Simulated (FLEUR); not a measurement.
## A series of single points on MnPd

System: MnPd (Pm-3m, 2 atoms in the cell).
Method: Kohn-Sham DFT of a periodic cell, PBE, all-electron, spin-polarised (FLEUR MaX-R8.1 (patched build s14)).

The 7 runs differ only in the geometry, by an even scaling of the cell at fixed fractional positions. The structure derives from a Materials Project entry.

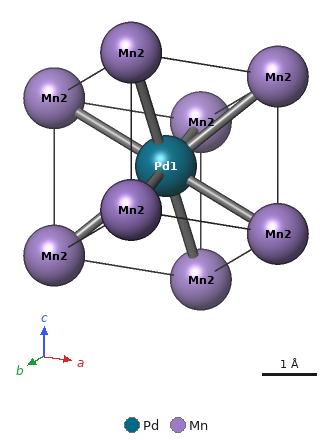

Figure 1. The structure of run 4 (ball-and-stick view of the cell of the calculation, seen at an oblique angle; atoms are numbered from 1 in the order of the input).

### Input of run 4
```
<?xml version="1.0" encoding="UTF-8" standalone="no"?>
<fleurInput fleurInputVersion="0.39">
   <comment>
      MnPd                                                                                                
   </comment>
   <calculationSetup>
      <cutoffs Kmax="4.1" Gmax="12.7" GmaxXC="12.7" numbands="0"/>
      <scfLoop itmax="60" minDistance="0.00001" maxIterBroyd="15" imix="Anderson" alpha="0.05" precondParam="0.0" spinf="2.0"/>
      <coreElectrons ctail="T" frcor="F" kcrel="0" coretail_lmax="0"/>
      <xcFunctional name="pbe" relativisticCorrections="F"/>
      <magnetism jspins="2"/>
      <soc l_soc="F" theta="0.0" phi="0.0" spav="F"/>
      <expertModes spex="0" secvar="F"/>
      <geometryOptimization l_f="T" forcealpha="1.0" forcemix="BFGS" epsdisp="0.0005" epsforce="0.0002"/>
      <ldaU l_linMix="F" mixParam="0.05" spinf="1.0"/>
   </calculationSetup>
   <cell>
      <bzIntegration valenceElectrons="33.0" mode="hist" fermiSmearingEnergy="0.00183747">
         <kPointListSelection listName="default-1"/>
         <!-- k-points included here -->
         <xi:include xmlns:xi="http://www.w3.org/2001/XInclude" href="kpts.xml"> </xi:include>
      </bzIntegration>
      <!-- symmetry operations included here -->
      <xi:include xmlns:xi="http://www.w3.org/2001/XInclude" href="sym.xml"> </xi:include>
      <bulkLattice scale="1.0">
         <bravaisMatrix>
            <row-1>    5.8772846144496649     0.0000000000000000     0.0000000000000000</row-1>
            <row-2>    0.0000000000000000     5.8772846144496649     0.0000000000000000</row-2>
            <row-3>    0.0000000000000000     0.0000000000000000     5.8772846144496649</row-3>
         </bravaisMatrix>
      </bulkLattice>
   </cell>
   <atomSpecies>
      <species name="Palladium (Pd)" element="Pd" atomicNumber="46">
         <mtSphere radius="2.47" gridPoints="843" logIncrement="0.015"/>
         <atomicCutoffs lmax="10" lnonsphr="8"/>
         <electronConfig flipSpins="F">
            <coreConfig>(1s1/2) (2s1/2) (2p1/2) (2p3/2) (3s1/2) (3p1/2) (3p3/2) (3d3/2) (3d5/2)</coreConfig>
            <valenceConfig>(4s1/2) (4p1/2) (4p3/2) (5s1/2) (4d3/2) (4d5/2)</valenceConfig>
            <stateOccupation state="(5s1/2)" spinUp="0.500000" spinDown="0.500000"/>
            <stateOccupation state="(4d3/2)" spinUp="1.800000" spinDown="1.800000"/>
            <stateOccupation state="(4d5/2)" spinUp="2.700000" spinDown="2.700000"/>
         </electronConfig>
         <energyParameters s="5" p="5" d="4" f="4"/>
         <lo type="SCLO" l="0" n="4" eDeriv="0"/>
         <lo type="SCLO" l="1" n="4" eDeriv="0"/>
         <lo type="SCLO" l="1" n="4" eDeriv="1"/>
         <lo type="SCLO" l="2" n="4" eDeriv="2"/>
         <lo type="SCLO" l="3" n="4" eDeriv="2"/>
      </species>
      <species name="Manganese 4.000" element="Mn" atomicNumber="25">
         <mtSphere radius="2.1" gridPoints="717" logIncrement="0.017"/>
         <atomicCutoffs lmax="9" lnonsphr="7"/>
         <electronConfig flipSpins="F">
            <coreConfig>(1s1/2) (2s1/2) (2p1/2) (2p3/2)</coreConfig>
            <valenceConfig>(3s1/2) (3p1/2) (3p3/2) (4s1/2) (3d3/2) (3d5/2)</valenceConfig>
            <stateOccupation state="(3d3/2)" spinUp="1.5" spinDown="0.5"/>
            <stateOccupation state="(3d5/2)" spinUp="3.0" spinDown="0.0"/>
         </electronConfig>
         <energyParameters s="4" p="4" d="3" f="4"/>
         <lo type="SCLO" l="0" n="3" eDeriv="0"/>
         <lo type="SCLO" l="1" n="3" eDeriv="0"/>
         <lo type="SCLO" l="1" n="3" eDeriv="1"/>
         <lo type="SCLO" l="2" n="3" eDeriv="2"/>
         <lo type="SCLO" l="3" n="4" eDeriv="2"/>
      </species>
   </atomSpecies>
   <atomGroups>
      <atomGroup species="Palladium (Pd)">
         <relPos label="                   1">1.000/2.000 1.000/2.000 1.000/2.000</relPos>
         <force calculate="T" relaxXYZ="TTT"/>
      </atomGroup>
      <atomGroup species="Manganese 4.000">
         <relPos label="                   2">.0000000000 .0000000000 .0000000000</relPos>
         <force calculate="T" relaxXYZ="TTT"/>
      </atomGroup>
   </atomGroups>
   <output dos="F" band="F" slice="F">
      <checks vchk="F" cdinf="F"/>
      <bandDOS minEnergy="-.5*Htr" maxEnergy="0.5*Htr" sigma="0.015" storeEVData="T"/>
      <vacuumDOS vacdos="F" integ="F" star="F" nstars="0" locx1="0.0" locy1="0.0" locx2="0.0" locy2="0.0" nstm="0" tworkf="0.0"/>
      <unfoldingBand unfoldBand="F" supercellX="1" supercellY="1" supercellZ="1"/>
      <plotting iplot="0" polar="F">
         <plot TwoD="T" vec1="  1.0  0.0  0.0" vec2="  0.0  1.0  0.0" vec3="  0.0  0.0  1.0" zero="  0.0  0.0  0.0" file="plot"/>
      </plotting>
      <chargeDensitySlicing numkpt="0" minEigenval="0.0" maxEigenval="0.0" nnne="0" pallst="F"/>
      <specialOutput eonly="F"/>
      <magneticCircularDichroism mcd="F" energyLo="-10.0" energyUp="0.0"/>
   </output>
  <!-- We include the file relax.xml here to enable relaxations (see documentation) -->
  <xi:include xmlns:xi="http://www.w3.org/2001/XInclude" href="relax.xml"> <xi:fallback/> </xi:include>
</fleurInput>
```

Command:
```bash
inpgen -f crystal.txt -profile fastHighL; fleur
```

Run 2 has the same physical settings and fractional positions; its lattice vectors (Å) are:
```
   3.068091    0.000000    0.000000
   0.000000    3.068091    0.000000
   0.000000    0.000000    3.068091
```

### Results, with one run withheld

```tsv
run	volume per atom (Å³)	free energy per atom, from the lowest run given (meV)
1	14.139	31.69
2	14.440	?
3	14.741	4.29
4	15.042	0.00
5	15.343	0.63
6	15.644	5.71
7	15.944	14.32
```

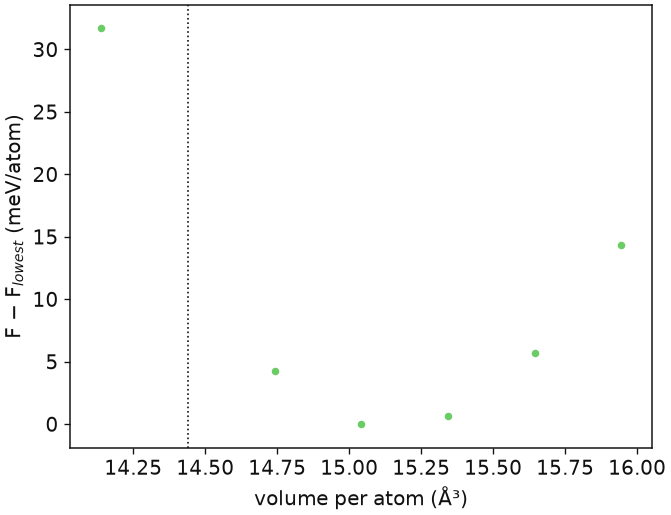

Figure 2. Free energy per atom of the runs given; the dotted line marks run 2.

Estimate the energy of run 2 from the others.

A cubic polynomial in V^(−2/3) (the Birch–Murnaghan form), fitted to the 6 runs given, misses them by at most 0.04 meV per atom. With x = V^(−2/3) − 0.16352 Å⁻², it reads F = −0.31011 + 162.05 x + 5.1174e+05 x² + 4.6789e+06 x³ (meV per atom). At run 2 it gives 14.55 meV per atom, and the run itself gives 14.95. The fit has its minimum at 15.145 Å³ per atom, where V d²F/dV² gives 128 GPa: the bulk modulus at this level, since symmetry fixes the shape and the positions.

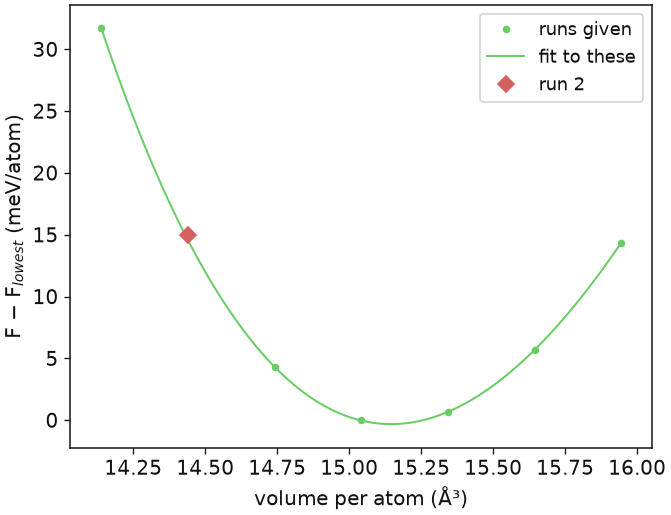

Figure 3. The fit and the withheld run.

### Output (run 2)
```
Welcome to FLEUR        (www.flapw.de)
      MaX-Release 8.1          (www.max-centre.eu)

 ========== k-point set info ==========
 Selected k-point list: default-1
 k-point list type: mesh
 9 x 9 x 9
 Number of k points: 35

 ------------Calculation Setup---------------------------
 Number of OMP-threads    :            1
 Number of basis functions:          321
 Approximate size of matrices (H+S) per k-point:         0.002 GB
 --------------------------------------------------------

 Iteration:     1   Distance:      19.35791810 me/bohr^3

 Iteration:     2   Distance:      11.96379409 me/bohr^3

 Iteration:     3   Distance:       5.74771452 me/bohr^3

 Iteration:     4   Distance:       4.11147794 me/bohr^3

 Iteration:     5   Distance:       3.96233513 me/bohr^3

 Iteration:     6   Distance:       2.43612945 me/bohr^3

 Iteration:     7   Distance:       0.61670840 me/bohr^3

 Iteration:     8   Distance:       0.51824919 me/bohr^3

 Iteration:     9   Distance:       0.13898833 me/bohr^3

 Iteration:    10   Distance:       0.17638782 me/bohr^3

 Iteration:    11   Distance:       0.02442470 me/bohr^3

 Iteration:    12   Distance:       0.01000473 me/bohr^3

 Iteration:    13   Distance:       0.00620247 me/bohr^3

 Iteration:    14   Distance:       0.00102129 me/bohr^3

 Iteration:    15   Distance:       0.00082276 me/bohr^3

 Iteration:    16   Distance:       0.00078650 me/bohr^3

 Iteration:    17   Distance:       0.00063206 me/bohr^3

 Iteration:    18   Distance:       0.00024916 me/bohr^3

 Iteration:    19   Distance:       0.00007131 me/bohr^3

 Iteration:    20   Distance:       0.00002268 me/bohr^3

 Iteration:    21   Distance:       0.00002399 me/bohr^3

 Iteration:    22   Distance:       0.00000502 me/bohr^3

 ********************************************************************
 Run finished successfully
 Stop message:
   all done
 ********************************************************************
```

Wall times with 2 atoms in the input: PBE equation of state (6 runs), 33 to 38 s each; PBE single point, 91 s. They ran on one thread of Intel Xeon 6975P-C (Granite Rapids). Each time covers all that its run computed. The hosts were shared, so the times are rough.
